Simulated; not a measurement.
**Geometry relaxation of C8H (part 2 of 3)**

The same run, continued: C8H (slab, 9 atoms in the cell); DFT PBEsol, scalar-relativistic, plane waves, PAW, no spin polarisation; cutoff 420 eV, 12×4×1 k-mesh, Gaussian smearing of 0.1 eV. The structure derives from a Materials Project entry. The input holds or restrains some coordinates. It belongs to a series of runs on one base structure; here: H put at a top C site.

Geometry of the input (Å; fractional positions):
```
2.4588  0.0000  0.0000
-1.2294  8.7849  0.0000
0.0000  0.0000  25.8863
C  0.0392  0.0783  0.3284
C  0.5490  0.0979  0.3550
C  0.5685  0.1371  0.4082
C  0.0783  0.1567  0.4348
C  0.0983  0.1967  0.4884
C  0.6081  0.2162  0.5145
C  0.6289  0.2577  0.5696
C  0.1376  0.2752  0.5927
H  0.1376  0.2752  0.6344
```

## What the program printed, continued
```
SCF iter   1: F=—  HF=-1985.380070 eV  |F-HF|=—  |Δ(HF+E_count)|=         —  Δρ=9.39e-3  dr2=1.37e0  ethr=3.10e-3  p=0.243 e·Å  D=7.87e-2 V/Å  ΔV_dip=-2.04 eV  dr2_dipole=3.09e-1  V_vac-E_F(+/−)=3.94/5.97 eV  ⟨swp⟩=4.0  Hψ=2211  notcnv=0  defer=85
efield: sawtooth ramp at fractional position 0.9614 (handed on by an earlier solve), width 0.0400; the density the first Hamiltonian is built on has a dipole p = 0.243 e·Å; the dipole correction subtracts the counter field D = 7.87e-2 V/Å, which shifts the + side's vacuum level by -2.04 eV against the − side's; the planar-averaged density in the ramp window peaks in size at 6.6e-7 e/Å³
preconditioner: auto → LDOS  [metal: Δε(μ)=0.099 eV  Ē_g=13.378 eV  σ=0.100 eV  W_gap=0.42  n_scr=54 (ndim 8)  ℏωp=9.0 eV  f_vac=0.799  D(μ)=5.54/eV (n_scr^D=28)  β→1.0]
SCF iter   2: F=—  HF=-1985.427532 eV  |F-HF|=—  |Δ(HF+E_count)|=   4.75e-2  Δρ=9.13e-3  dr2=2.42e0  ethr=3.10e-3  p=0.268 e·Å  D=8.68e-2 V/Å  ΔV_dip=-2.25 eV  dr2_dipole=6.04e-1  V_vac-E_F(+/−)=3.82/6.07 eV  ⟨swp⟩=2.4  Hψ=1231  notcnv=0  defer=107
SCF iter   3: F=—  HF=-1985.451885 eV  |F-HF|=—  |Δ(HF+E_count)|=   2.44e-2  Δρ=6.87e-3  dr2=1.76e0  ethr=3.10e-3  p=0.172 e·Å  D=5.58e-2 V/Å  ΔV_dip=-1.44 eV  dr2_dipole=5.05e-1  V_vac-E_F(+/−)=4.54/5.99 eV  ⟨swp⟩=2.5  Hψ=1022  notcnv=0  defer=105
SCF iter   4: F=—  HF=-1985.346191 eV  |F-HF|=—  |Δ(HF+E_count)|=   1.06e-1  Δρ=5.71e-3  dr2=1.20e0  ethr=3.10e-3  p=0.224 e·Å  D=7.23e-2 V/Å  ΔV_dip=-1.87 eV  dr2_dipole=3.46e-1  V_vac-E_F(+/−)=4.11/5.98 eV  ⟨swp⟩=1.1  Hψ=791  notcnv=0  defer=99
SCF iter   5: F=—  HF=-1985.326183 eV  |F-HF|=—  |Δ(HF+E_count)|=   2.00e-2  Δρ=4.06e-3  dr2=6.04e-1  ethr=3.10e-3  p=0.270 e·Å  D=8.75e-2 V/Å  ΔV_dip=-2.27 eV  dr2_dipole=1.79e-1  V_vac-E_F(+/−)=3.79/6.05 eV  ⟨swp⟩=1.5  Hψ=680  notcnv=0  defer=96
SCF iter   6: F=—  HF=-1985.320669 eV  |F-HF|=—  |Δ(HF+E_count)|=   5.51e-3  Δρ=3.12e-3  dr2=3.46e-1  ethr=1.83e-3  p=0.266 e·Å  D=8.60e-2 V/Å  ΔV_dip=-2.23 eV  dr2_dipole=1.02e-1  V_vac-E_F(+/−)=3.82/6.05 eV  ⟨swp⟩=1.2  Hψ=757  notcnv=0  defer=100
SCF iter   7: F=—  HF=-1985.314625 eV  |F-HF|=—  |Δ(HF+E_count)|=   6.04e-3  Δρ=1.31e-3  dr2=4.60e-2  ethr=1.05e-3  p=0.249 e·Å  D=8.05e-2 V/Å  ΔV_dip=-2.08 eV  dr2_dipole=1.14e-2  V_vac-E_F(+/−)=3.93/6.01 eV  ⟨swp⟩=1.4  Hψ=589  notcnv=0  defer=104
SCF iter   8: F=—  HF=-1985.317140 eV  |F-HF|=—  |Δ(HF+E_count)|=   2.52e-3  Δρ=2.63e-3  dr2=2.47e-1  ethr=1.39e-4  p=0.240 e·Å  D=7.78e-2 V/Å  ΔV_dip=-2.01 eV  dr2_dipole=7.26e-2  V_vac-E_F(+/−)=3.98/6.00 eV  ⟨swp⟩=1.5  Hψ=677  notcnv=0  defer=104
SCF iter   9: F=—  HF=-1985.314796 eV  |F-HF|=—  |Δ(HF+E_count)|=   2.34e-3  Δρ=1.67e-3  dr2=9.96e-2  ethr=1.39e-4  p=0.244 e·Å  D=7.90e-2 V/Å  ΔV_dip=-2.04 eV  dr2_dipole=2.93e-2  V_vac-E_F(+/−)=3.96/6.00 eV  ⟨swp⟩=1.0  Hψ=575  notcnv=0  defer=103
SCF iter  10: F=—  HF=-1985.313411 eV  |F-HF|=—  |Δ(HF+E_count)|=   1.38e-3  Δρ=4.88e-4  dr2=8.19e-3  ethr=1.39e-4  p=0.249 e·Å  D=8.06e-2 V/Å  ΔV_dip=-2.09 eV  dr2_dipole=2.38e-3  V_vac-E_F(+/−)=3.93/6.01 eV  ⟨swp⟩=1.0  Hψ=584  notcnv=0  defer=103
SCF iter  11: F=—  HF=-1985.313316 eV  |F-HF|=—  |Δ(HF+E_count)|=   9.52e-5  Δρ=2.60e-4  dr2=2.32e-3  ethr=2.48e-5  p=0.250 e·Å  D=8.08e-2 V/Å  ΔV_dip=-2.09 eV  dr2_dipole=6.74e-4  V_vac-E_F(+/−)=3.92/6.01 eV  ⟨swp⟩=1.0  Hψ=629  notcnv=0  defer=102
SCF iter  12: F=-1985.313267 eV  HF=-1985.313275 eV  |F-HF|=7.70e-6  |Δ(HF+E_count)|=   4.07e-5  Δρ=4.80e-5  dr2=1.99e-5  ethr=3.03e-7  p=0.251 e·Å  D=8.11e-2 V/Å  ΔV_dip=-2.10 eV  dr2_dipole=1.51e-9  V_vac-E_F(+/−)=3.91/6.01 eV  ⟨swp⟩=23.2  Hψ=7172  notcnv=0
SCF 2 converged in 12 iterations: F = -1985.313267 eV  dr2 = 1.99e-5
relax step   2: F+E_penalty+E_count = -1985.31326738 eV  Δ(F+E_penalty+E_count) = -1.284e-1 eV  max|allowed force component| = 1.863e0 eV/Å  Δτ_max = 0.1942 Å  (12 SCF iters, dr2 threshold 1.00e-4 eV, accepted)
SCF iter   1: F=—  HF=-1985.349968 eV  |F-HF|=—  |Δ(HF+E_count)|=         —  Δρ=1.42e-3  dr2=6.83e-3  ethr=1.07e-3  p=0.251 e·Å  D=8.11e-2 V/Å  ΔV_dip=-2.10 eV  dr2_dipole=2.75e-4  V_vac-E_F(+/−)=3.91/6.01 eV  ⟨swp⟩=2.7  Hψ=1521  notcnv=0  defer=103
efield: sawtooth ramp at fractional position 0.9614 (handed on by an earlier solve), width 0.0400; the density the first Hamiltonian is built on has a dipole p = 0.251 e·Å; the dipole correction subtracts the counter field D = 8.11e-2 V/Å, which shifts the + side's vacuum level by -2.10 eV against the − side's; the planar-averaged density in the ramp window peaks in size at 7.8e-7 e/Å³
preconditioner: auto → LDOS  [metal: Δε(μ)=0.083 eV  Ē_g=13.417 eV  σ=0.100 eV  W_gap=0.44  n_scr=54 (ndim 8)  ℏωp=9.0 eV  f_vac=0.800  D(μ)=7.26/eV (n_scr^D=44)  β→1.0]
SCF iter   2: F=—  HF=-1985.348165 eV  |F-HF|=—  |Δ(HF+E_count)|=   1.80e-3  Δρ=5.30e-4  dr2=2.09e-3  ethr=2.07e-5  p=0.257 e·Å  D=8.31e-2 V/Å  ΔV_dip=-2.15 eV  dr2_dipole=1.95e-4  V_vac-E_F(+/−)=3.86/6.01 eV  ⟨swp⟩=2.0  Hψ=1351  notcnv=0  defer=102
SCF iter   3: F=—  HF=-1985.347956 eV  |F-HF|=—  |Δ(HF+E_count)|=   2.10e-4  Δρ=1.34e-4  dr2=1.43e-4  ethr=6.33e-6  p=0.256 e·Å  D=8.29e-2 V/Å  ΔV_dip=-2.15 eV  dr2_dipole=1.67e-5  V_vac-E_F(+/−)=3.87/6.01 eV  ⟨swp⟩=2.0  Hψ=1004  notcnv=0  defer=102
SCF iter   4: F=-1985.347979 eV  HF=-1985.347994 eV  |F-HF|=1.57e-5  |Δ(HF+E_count)|=   3.87e-5  Δρ=6.64e-5  dr2=4.24e-5  ethr=3.03e-7  p=0.257 e·Å  D=8.30e-2 V/Å  ΔV_dip=-2.15 eV  dr2_dipole=3.08e-6  V_vac-E_F(+/−)=3.87/6.01 eV  ⟨swp⟩=19.9  Hψ=7042  notcnv=0
SCF 3 converged in 4 iterations: F = -1985.347979 eV  dr2 = 4.24e-5
relax step   3: F+E_penalty+E_count = -1985.34797861 eV  Δ(F+E_penalty+E_count) = -3.471e-2 eV  max|allowed force component| = 7.576e-1 eV/Å  Δτ_max = 0.0238 Å  (4 SCF iters, dr2 threshold 1.00e-4 eV, accepted)
SCF iter   1: F=—  HF=-1985.356563 eV  |F-HF|=—  |Δ(HF+E_count)|=         —  Δρ=1.61e-3  dr2=2.06e-2  ethr=2.01e-4  p=0.257 e·Å  D=8.30e-2 V/Å  ΔV_dip=-2.15 eV  dr2_dipole=3.95e-3  V_vac-E_F(+/−)=3.86/6.01 eV  ⟨swp⟩=2.2  Hψ=1637  notcnv=0  defer=103
efield: sawtooth ramp at fractional position 0.9614 (handed on by an earlier solve), width 0.0400; the density the first Hamiltonian is built on has a dipole p = 0.257 e·Å; the dipole correction subtracts the counter field D = 8.30e-2 V/Å, which shifts the + side's vacuum level by -2.15 eV against the − side's; the planar-averaged density in the ramp window peaks in size at 8.1e-7 e/Å³
preconditioner: auto → LDOS  [metal: Δε(μ)=0.065 eV  Ē_g=13.399 eV  σ=0.100 eV  W_gap=0.35  n_scr=54 (ndim 8)  ℏωp=9.0 eV  f_vac=0.800  D(μ)=7.36/eV (n_scr^D=44)  β→1.0]
SCF iter   2: F=—  HF=-1985.353756 eV  |F-HF|=—  |Δ(HF+E_count)|=   2.81e-3  Δρ=5.97e-4  dr2=2.25e-3  ethr=6.25e-5  p=0.260 e·Å  D=8.43e-2 V/Å  ΔV_dip=-2.18 eV  dr2_dipole=3.21e-5  V_vac-E_F(+/−)=3.83/6.01 eV  ⟨swp⟩=2.0  Hψ=1253  notcnv=0  defer=98
SCF iter   3: F=—  HF=-1985.353760 eV  |F-HF|=—  |Δ(HF+E_count)|=   4.89e-6  Δρ=1.60e-4  dr2=3.49e-4  ethr=6.82e-6  p=0.260 e·Å  D=8.42e-2 V/Å  ΔV_dip=-2.18 eV  dr2_dipole=7.18e-5  V_vac-E_F(+/−)=3.83/6.01 eV  ⟨swp⟩=2.1  Hψ=1038  notcnv=0  defer=98
SCF iter   4: F=-1985.353776 eV  HF=-1985.353834 eV  |F-HF|=5.84e-5  |Δ(HF+E_count)|=   7.35e-5  Δρ=8.42e-5  dr2=8.60e-5  ethr=2.88e-7  p=0.261 e·Å  D=8.43e-2 V/Å  ΔV_dip=-2.18 eV  dr2_dipole=1.45e-5  V_vac-E_F(+/−)=3.83/6.01 eV  ⟨swp⟩=18.8  Hψ=7018  notcnv=0
SCF 4 converged in 4 iterations: F = -1985.353776 eV  dr2 = 8.60e-5
relax step   4: F+E_penalty+E_count = -1985.35377551 eV  Δ(F+E_penalty+E_count) = -5.797e-3 eV  max|allowed force component| = 5.484e-2 eV/Å  Δτ_max = 0.0265 Å  (4 SCF iters, dr2 threshold 9.49e-5 eV, accepted)
iter 1 solved again at ethr=2.60e-7 eV; its pass at ethr=3.10e-3 eV (dr2=8.59e-5 eV) is discarded
SCF iter   1: F=—  HF=-1985.353823 eV  |F-HF|=—  |Δ(HF+E_count)|=         —  Δρ=8.41e-5  dr2=8.59e-5  ethr=2.60e-7  p=0.261 e·Å  D=8.43e-2 V/Å  ΔV_dip=-2.18 eV  dr2_dipole=1.45e-5  V_vac-E_F(+/−)=3.83/6.01 eV  ⟨swp⟩=1.0  Hψ=1976  notcnv=0
efield: sawtooth ramp at fractional position 0.9614 (handed on by an earlier solve), width 0.0400; the density the first Hamiltonian is built on has a dipole p = 0.261 e·Å; the dipole correction subtracts the counter field D = 8.43e-2 V/Å, which shifts the + side's vacuum level by -2.18 eV against the − side's; the planar-averaged density in the ramp window peaks in size at 8.1e-7 e/Å³
preconditioner: auto → LDOS  [metal: Δε(μ)=0.082 eV  Ē_g=13.392 eV  σ=0.100 eV  W_gap=0.44  n_scr=54 (ndim 8)  ℏωp=9.0 eV  f_vac=0.800  D(μ)=7.30/eV (n_scr^D=44)  β→1.0]
SCF iter   2: F=—  HF=-1985.353842 eV  |F-HF|=—  |Δ(HF+E_count)|=   1.88e-5  Δρ=5.46e-5  dr2=3.26e-5  ethr=2.60e-7  p=0.261 e·Å  D=8.43e-2 V/Å  ΔV_dip=-2.18 eV  dr2_dipole=5.29e-6  V_vac-E_F(+/−)=3.83/6.01 eV  ⟨swp⟩=2.4  Hψ=920  notcnv=0
SCF iter   3: F=—  HF=-1985.353850 eV  |F-HF|=—  |Δ(HF+E_count)|=   7.93e-6  Δρ=3.98e-5  dr2=1.36e-5  ethr=9.88e-8  p=0.261 e·Å  D=8.43e-2 V/Å  ΔV_dip=-2.18 eV  dr2_dipole=1.50e-6  V_vac-E_F(+/−)=3.83/6.02 eV  ⟨swp⟩=2.3  Hψ=901  notcnv=0
SCF iter   4: F=—  HF=-1985.353855 eV  |F-HF|=—  |Δ(HF+E_count)|=   4.74e-6  Δρ=1.05e-5  dr2=1.18e-6  ethr=4.14e-8  p=0.261 e·Å  D=8.44e-2 V/Å  ΔV_dip=-2.18 eV  dr2_dipole=1.91e-7  V_vac-E_F(+/−)=3.83/6.02 eV  ⟨swp⟩=2.5  Hψ=893  notcnv=0
SCF iter   5: F=—  HF=-1985.353856 eV  |F-HF|=—  |Δ(HF+E_count)|=   6.14e-7  Δρ=5.52e-6  dr2=3.50e-7  ethr=3.59e-9  p=0.261 e·Å  D=8.44e-2 V/Å  ΔV_dip=-2.18 eV  dr2_dipole=1.88e-8  V_vac-E_F(+/−)=3.83/6.02 eV  ⟨swp⟩=2.1  Hψ=802  notcnv=0
SCF iter   6: F=—  HF=-1985.353856 eV  |F-HF|=—  |Δ(HF+E_count)|=   2.53e-7  Δρ=4.09e-6  dr2=2.02e-7  ethr=1.06e-9  p=0.261 e·Å  D=8.44e-2 V/Å  ΔV_dip=-2.18 eV  dr2_dipole=8.75e-9  V_vac-E_F(+/−)=3.83/6.02 eV  ⟨swp⟩=1.0  Hψ=580  notcnv=0
iter 7 did not close the SCF: its close was put off until two iterations running show no level that it waits for move by more than its bar (scf_convergence_deferred on its scf_iter line)
SCF iter   7: F=-1985.353856 eV  HF=-1985.353856 eV  |F-HF|=1.39e-7  |Δ(HF+E_count)|=   1.44e-7  Δρ=2.14e-6  dr2=4.36e-8  ethr=3.03e-10  p=0.261 e·Å  D=8.44e-2 V/Å  ΔV_dip=-2.18 eV  dr2_dipole=1.92e-11  V_vac-E_F(+/−)=3.83/6.02 eV  ⟨swp⟩=16.2  Hψ=5523  notcnv=0
iter 8 did not close the SCF: its close was put off until two iterations running show no level that it waits for move by more than its bar (scf_convergence_deferred on its scf_iter line)
SCF iter   8: F=-1985.353856 eV  HF=-1985.353856 eV  |F-HF|=6.98e-8  |Δ(HF+E_count)|=   9.42e-8  Δρ=9.64e-7  dr2=5.72e-9  ethr=1.32e-10  p=0.261 e·Å  D=8.44e-2 V/Å  ΔV_dip=-2.18 eV  dr2_dipole=9.55e-12  V_vac-E_F(+/−)=3.83/6.02 eV  ⟨swp⟩=10.3  Hψ=4675  notcnv=0
SCF iter   9: F=-1985.353856 eV  HF=-1985.353856 eV  |F-HF|=1.96e-8  |Δ(HF+E_count)|=   5.18e-8  Δρ=4.44e-7  dr2=1.84e-9  ethr=1.73e-11  p=0.261 e·Å  D=8.44e-2 V/Å  ΔV_dip=-2.18 eV  dr2_dipole=2.27e-10  V_vac-E_F(+/−)=3.83/6.02 eV  ⟨swp⟩=9.5  Hψ=4489  notcnv=0
SCF 5 converged in 9 iterations: F = -1985.353856 eV  dr2 = 1.84e-9
relax step   5: F+E_penalty+E_count = -1985.35385608 eV  Δ(F+E_penalty+E_count) = -8.057e-5 eV  max|allowed force component| = 5.419e-2 eV/Å  Δτ_max = 0.0000 Å  (9 SCF iters, accepted)
SCF iter   1: F=—  HF=-1985.354623 eV  |F-HF|=—  |Δ(HF+E_count)|=         —  Δρ=7.94e-4  dr2=2.31e-3  ethr=2.11e-4  p=0.261 e·Å  D=8.44e-2 V/Å  ΔV_dip=-2.18 eV  dr2_dipole=2.58e-5  V_vac-E_F(+/−)=3.83/6.02 eV  ⟨swp⟩=2.0  Hψ=1468  notcnv=0  defer=98
efield: sawtooth ramp at fractional position 0.9614 (handed on by an earlier solve), width 0.0400; the density the first Hamiltonian is built on has a dipole p = 0.261 e·Å; the dipole correction subtracts the counter field D = 8.44e-2 V/Å, which shifts the + side's vacuum level by -2.18 eV against the − side's; the planar-averaged density in the ramp window peaks in size at 8.0e-7 e/Å³
preconditioner: auto → LDOS  [metal: Δε(μ)=0.087 eV  Ē_g=13.394 eV  σ=0.100 eV  W_gap=0.46  n_scr=54 (ndim 8)  ℏωp=9.0 eV  f_vac=0.800  D(μ)=7.27/eV (n_scr^D=44)  β→1.0]
SCF iter   2: F=—  HF=-1985.354032 eV  |F-HF|=—  |Δ(HF+E_count)|=   5.92e-4  Δρ=3.00e-4  dr2=5.90e-4  ethr=7.01e-6  p=0.261 e·Å  D=8.43e-2 V/Å  ΔV_dip=-2.18 eV  dr2_dipole=2.74e-10  V_vac-E_F(+/−)=3.83/6.02 eV  ⟨swp⟩=2.1  Hψ=1299  notcnv=0  defer=100
SCF iter   3: F=—  HF=-1985.353969 eV  |F-HF|=—  |Δ(HF+E_count)|=   6.31e-5  Δρ=3.40e-5  dr2=4.15e-6  ethr=1.79e-6  p=0.260 e·Å  D=8.43e-2 V/Å  ΔV_dip=-2.18 eV  dr2_dipole=1.10e-7  V_vac-E_F(+/−)=3.83/6.02 eV  ⟨swp⟩=2.0  Hψ=927  notcnv=0  defer=100
SCF iter   4: F=—  HF=-1985.353954 eV  |F-HF|=—  |Δ(HF+E_count)|=   1.53e-5  Δρ=7.04e-6  dr2=4.14e-7  ethr=1.26e-8  p=0.260 e·Å  D=8.43e-2 V/Å  ΔV_dip=-2.18 eV  dr2_dipole=1.52e-8  V_vac-E_F(+/−)=3.83/6.02 eV  ⟨swp⟩=2.0  Hψ=1035  notcnv=0  defer=99
iter 5 did not close the SCF: its close was put off until two iterations running show no level that it waits for move by more than its bar (scf_convergence_deferred on its scf_iter line)
SCF iter   5: F=-1985.353955 eV  HF=-1985.353954 eV  |F-HF|=3.29e-7  |Δ(HF+E_count)|=   7.15e-7  Δρ=2.03e-6  dr2=3.16e-8  ethr=3.03e-10  p=0.260 e·Å  D=8.42e-2 V/Å  ΔV_dip=-2.18 eV  dr2_dipole=2.62e-9  V_vac-E_F(+/−)=3.83/6.02 eV  ⟨swp⟩=17.3  Hψ=5815  notcnv=0
iter 6 did not close the SCF: its close was put off until two iterations running show no level that it waits for move by more than its bar (scf_convergence_deferred on its scf_iter line)
SCF iter   6: F=-1985.353955 eV  HF=-1985.353955 eV  |F-HF|=8.28e-8  |Δ(HF+E_count)|=   2.61e-7  Δρ=8.87e-7  dr2=8.17e-9  ethr=9.57e-11  p=0.260 e·Å  D=8.42e-2 V/Å  ΔV_dip=-2.18 eV  dr2_dipole=5.60e-10  V_vac-E_F(+/−)=3.83/6.02 eV  ⟨swp⟩=11.6  Hψ=4911  notcnv=0
SCF iter   7: F=-1985.353955 eV  HF=-1985.353955 eV  |F-HF|=2.79e-8  |Δ(HF+E_count)|=   6.01e-8  Δρ=4.44e-7  dr2=1.64e-9  ethr=2.48e-11  p=0.260 e·Å  D=8.42e-2 V/Å  ΔV_dip=-2.18 eV  dr2_dipole=2.71e-11  V_vac-E_F(+/−)=3.83/6.02 eV  ⟨swp⟩=9.5  Hψ=4645  notcnv=0
SCF 6 converged in 7 iterations: F = -1985.353955 eV  dr2 = 1.64e-9
relax step   6: F+E_penalty+E_count = -1985.35395459 eV  Δ(F+E_penalty+E_count) = -9.851e-5 eV  max|allowed force component| = 6.187e-3 eV/Å  Δτ_max = 0.0172 Å  (7 SCF iters, accepted)
```

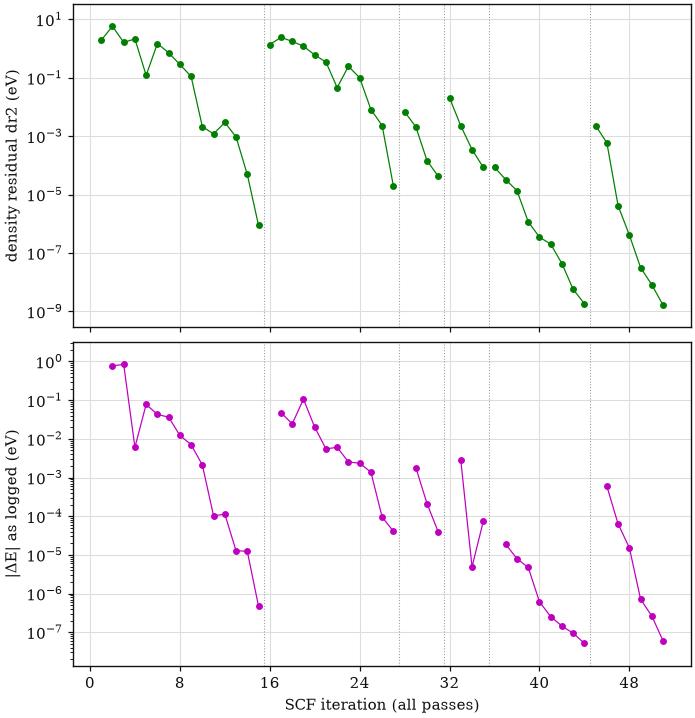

Fig. 1: Convergence of the self-consistent field: density residual dr2 and size of the energy change against the SCF iteration. The dotted lines part the SCF passes of the relaxation: geometry steps, rejected trials and re-solves on a re-selected basis. The 6 passes take 4 to 15 iterations each, 51 in all.

Time and hardware: the PBEsol relaxation behind this (9 atoms in its input) took 71 s on 2 threads of Intel Xeon 6975P-C (Granite Rapids), with a peak memory of 0.83 GiB. Command: `dft run input.yaml --threads 2 --pin off --max-ram 5120MiB --backend cpu --events-out ev --progress --plain --runs-dir out`. The host was shared with other jobs. The program was a development build.
